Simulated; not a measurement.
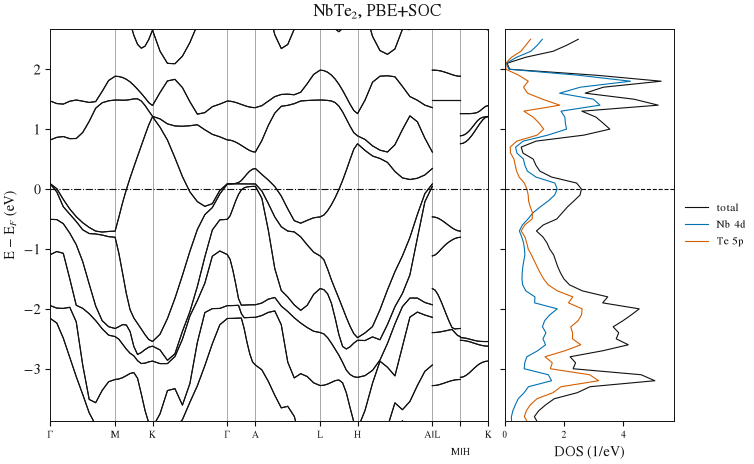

Band structure and density of states. Energies are counted from the Fermi level. The partial curves are projected on Löwdin-orthogonalised atomic shells.

Input of the run:

```
crystal:
  lattice:
    - [3.6836874348, 2.9e-09, 0.0]
    - [-1.8418437199, 3.1901668967, 0.0]
    - [0.0, 0.0, 7.3608728254]
  atoms:
    - { symbol: Nb, position: [0.0, 0.0, 0.0] }
    - { symbol: Te, position: [0.6666666667, 0.3333333333, 0.7496802125] }
    - { symbol: Te, position: [0.3333333333, 0.6666666667, 0.2503197875] }
basis:
  ecutwfc: 420
kpoints:
  mp_grid: { grid: [12, 12, 8] }
  band_path:
    path:
      - [[0.0, 0.0, 0.0], [0.5, 0.0, 0.0], [0.33333333, 0.33333333, 0.0], [0.0, 0.0, 0.0], [0.0, 0.0, 0.5], [0.5, 0.0, 0.5], [0.33333333, 0.33333333, 0.5], [0.0, 0.0, 0.5]]
      - [[0.5, 0.0, 0.5], [0.5, 0.0, 0.0]]
      - [[0.33333333, 0.33333333, 0.5], [0.33333333, 0.33333333, 0.0]]
    npoints: 10
hamiltonian:
  xc: pbe
scf:
  occupations: { method: gaussian, width: 0.1 }
output:
  forces: true
  stress: true
  eigenvalues: true
  populations: true
  dos: { projected: true, de: 0.02 }
  bader: false
  write_density: true
  write_potential: true
  elf: true
  volumetric_format: npy
magnetization:
  noncollinear: true
  spin_orbit: true
```

Command:
```bash
dft run input.yaml --threads 1 --pin off --max-ram 2560MiB --backend cpu --events-out ev --progress --plain --runs-dir out
```

### Does this material conduct, going by its bands?

A metal: bands cross the Fermi level along this path.

### What is the density of states at the Fermi level?

The density of states at the Fermi level isn't well fixed here: it changes fast, and within 0.3 eV it runs from 1.2 to 2.6 per eV and cell.

### Which levels at M lie nearest to the Fermi level?

At M the nearest levels lie 0.70 eV below and 1.49 eV above the Fermi level.

The PBE single point with spin-orbit coupling behind this (3 atoms in its input) took 64 s of wall time on one thread of AMD EPYC 9R45 (Zen 5), with a peak memory of 1.1 GiB. The host was shared with other jobs. The program was a development build.
